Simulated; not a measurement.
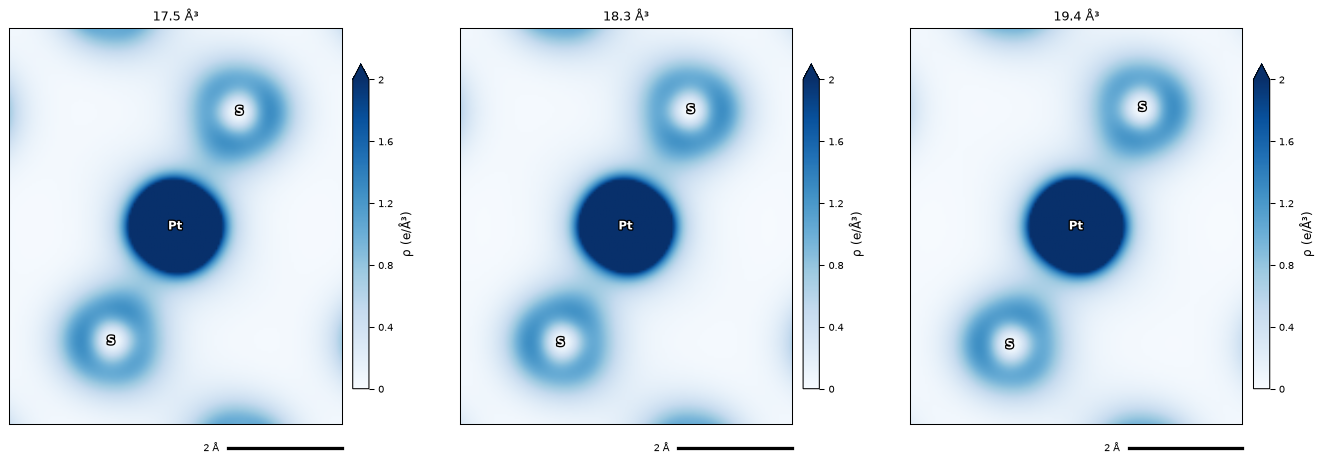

PtS₂. The valence pseudo-density of cells scaled evenly to different volumes (given per atom above each panel), on the (110) plane of each (indices in the axes of the cell below), at one length scale and on one colour scale.

The calculation used Kohn-Sham DFT of a periodic cell, PBE, built-in PAW.

The density is the valence pseudo-density of a PAW calculation; it isn't the true density close to the nuclei.

The largest cell:

```
Pt S
1.0
     3.61269    0.00000    0.00000
    -1.80635    3.12868    0.00000
     0.00000    0.00000    5.13763
Pt S
1 2
Direct
  0.00000 0.00000 0.00000
  0.66667 0.33333 0.77300
  0.33333 0.66667 0.22700
```

| volume (Å³/atom) | Pt–S contact in the plane (Å) | ρ at its midpoint (e/Å³) | pressure (GPa) | gap on the mesh (eV) | 
| --- | --- | --- | --- | --- |
| 17.53 | 2.312 | 0.776 | 19.5 | 0.92 | 
| 18.26 | 2.344 | 0.732 | 11.6 | 0.88 | 
| 18.99 | 2.375 | ? | ? | ? | 
| 19.36 | 2.390 | 0.672 | 2.5 | 0.83 | 

Estimate the missing row, and compare with the calculation.

Answer. Over the known rows ln ρ falls by 1.85 per Å of Pt–S distance (a least-squares line), which gives 0.691 e/Å³ at 2.375 Å; the calculation gives 0.690 e/Å³. For the pressure, a straight line in volume between the neighbouring rows gives 5.6 GPa; the calculation gives 5.2, lower because pressure rises ever faster on compression. For the gap on the mesh, a straight line in volume between the neighbouring rows gives 0.85 eV; the calculation gives 0.85.

Time and hardware: 4 timed runs behind this (PBE single point; inputs of 3 atoms) took 2 to 2.6 s of wall time each, on one thread of Intel Xeon at 2.3 GHz. Launch command: `dft run input.yaml --threads 1 --pin off --max-ram 3584MiB --backend cpu --events-out ev --progress --plain --runs-dir out`. The hosts were shared, and the program was a development build.
